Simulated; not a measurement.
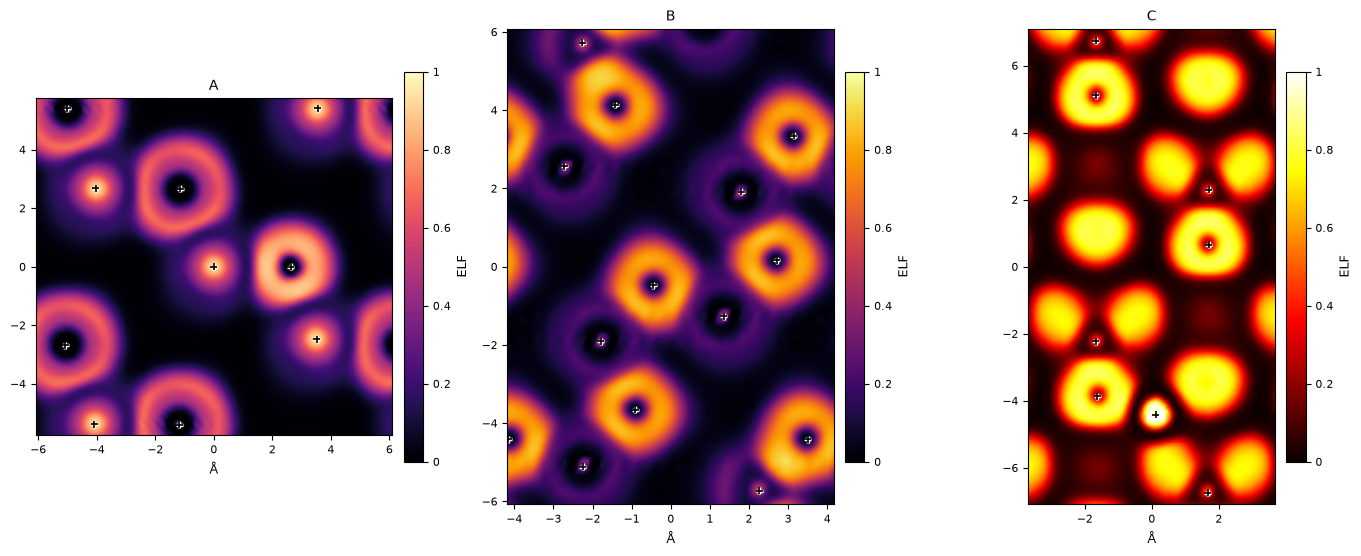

The electron localisation function of 3 systems, each on a plane through atoms (crosses mark nuclei in the plane).

All numbers below come from DFT PBE, scalar-relativistic, plane waves, PAW.

System 1: LiZr$_{6}$Si$_{6}$O$_{24}$ (cell with a defect), the (011) plane of the calculation cell. Spin-polarised.

```
Zr Si O Li
1.0
     0.00000    6.67752    0.00000
    -6.67752    0.00000    0.00000
     3.33876   -3.33876    9.03522
Zr Si O Li
6 6 24 1
Direct
  0.34194 0.33034 0.66451
  0.00696 0.00905 0.00715
  0.67324 0.66688 0.33569
  0.59306 0.08449 0.17203
  0.25424 0.75136 0.49937
  0.90986 0.40318 0.83519
  0.50539 0.49772 0.00408
  0.17496 0.16978 0.33581
  0.83654 0.82941 0.66728
  0.09030 0.58918 0.16841
  0.76064 0.25058 0.50274
  0.43644 0.93133 0.83572
  0.26007 0.44246 0.88443
  0.93094 0.10997 0.21760
  0.59372 0.76862 0.54839
  0.02892 0.34429 0.05062
  0.69814 0.00667 0.38271
  0.36312 0.68116 0.72307
  0.03187 0.71016 0.04736
  0.69963 0.37470 0.38305
  0.36982 0.04371 0.71199
  0.29800 0.11037 0.21559
  0.96370 0.77407 0.54965
  0.62524 0.43689 0.88259
  0.56455 0.74325 0.12056
  0.23472 0.41308 0.45627
  0.89648 0.07107 0.78855
  0.33377 0.64645 0.28868
  0.00274 0.31077 0.62358
  0.67319 0.98677 0.95859
  0.96594 0.64764 0.28818
  0.63377 0.30817 0.62076
  0.30103 0.97454 0.95002
  0.23396 0.04370 0.45387
  0.90335 0.70394 0.78687
  0.56484 0.37580 0.12402
  0.19222 0.68539 0.84101
```

System 2: Ga$_{17}$SiN$_{18}$ (cell charge +1, with a compensating background) (cell with a defect), the (11̄0) plane of the calculation cell. 

```xyz
36
Lattice="4.8275 2.7872 5.2431 -4.8275 2.7872 5.2431 0.0000 -5.5744 5.2431" Properties=species:S:1:pos:R:3 pbc="T T T"
Si    0.0000   -1.8582    7.8600
Ga   -1.5923    0.9395    7.8699
Ga    3.2190   -1.8780    7.8700
Ga    1.6267    0.9385    2.6268
Ga    1.5923    0.9395    7.8699
Ga   -3.2190   -1.8780    7.8700
Ga    0.0000    3.7163    7.8652
Ga    0.0000   -1.8582    2.6182
Ga   -1.6267    0.9385    2.6268
Ga   -1.6143   -0.9261   10.4557
Ga    1.5918   -0.9391    5.2383
Ga    1.6143   -0.9261   10.4557
Ga    0.0000    1.8522    5.2126
Ga    0.0000    1.8646   10.4882
Ga    0.0000   -3.6961    5.2383
Ga    3.2240    1.8549    5.2450
Ga   -1.5918   -0.9391    5.2383
Ga   -3.2240    1.8549    5.2450
N     0.0000   -1.8581    9.6665
N    -1.6133    0.9357    9.8456
N     3.2261   -1.8578    9.8456
N     1.6128    0.9222    4.6025
N     1.6133    0.9357    9.8456
N    -3.2261   -1.8578    9.8456
N     0.0000    3.7163    9.8346
N     0.0000   -1.8581    4.5843
N    -1.6128    0.9222    4.6025
N    -1.4779   -1.0049    7.2716
N    -3.2171    1.8588    7.2189
N     1.4779   -1.0049    7.2716
N     0.0000   -3.5646    7.2716
N     0.0000    1.8687    7.1878
N     0.0000    1.8567   12.4620
N    -1.6000   -0.9343   12.4309
N     3.2171    1.8588    7.2189
N     1.6000   -0.9343   12.4309
```

System 3: Cd$_{16}$Te$_{15}$S (cell with a defect), the (001) plane of the calculation cell. 

### Match each panel to its system.

Panel A is system 3, Cd$_{16}$Te$_{15}$S: the plane holds Cd, S and Te. Cd–S (2.63 Å): the ELF peaks at about 0.90 in the valence shell of S, 0.9 Å from its nucleus, and is about 0.30 at the midpoint. Panel B is system 2, Ga$_{17}$SiN$_{18}$: the plane holds Si, Ga and N. Si–N (1.81 Å): the ELF peaks at about 0.90 between the atoms; a shared but strongly polarised pair. Panel C is system 1, LiZr$_{6}$Si$_{6}$O$_{24}$: the plane holds Si, O and Li. Si–O (1.63 Å): the ELF peaks at about 0.85 between the atoms.

Run times: 3 timed runs behind this (PBE relaxation; inputs of 32 to 37 atoms) took 18 s to 5.4 min of wall time each, on 8 threads of Arm Neoverse V1. Launch command: `dft run input.yaml --threads 8 --pin off --max-ram 16384MiB --backend cpu --events-out ev --progress --plain --runs-dir out`. The hosts were shared with other jobs. The program was a development build.
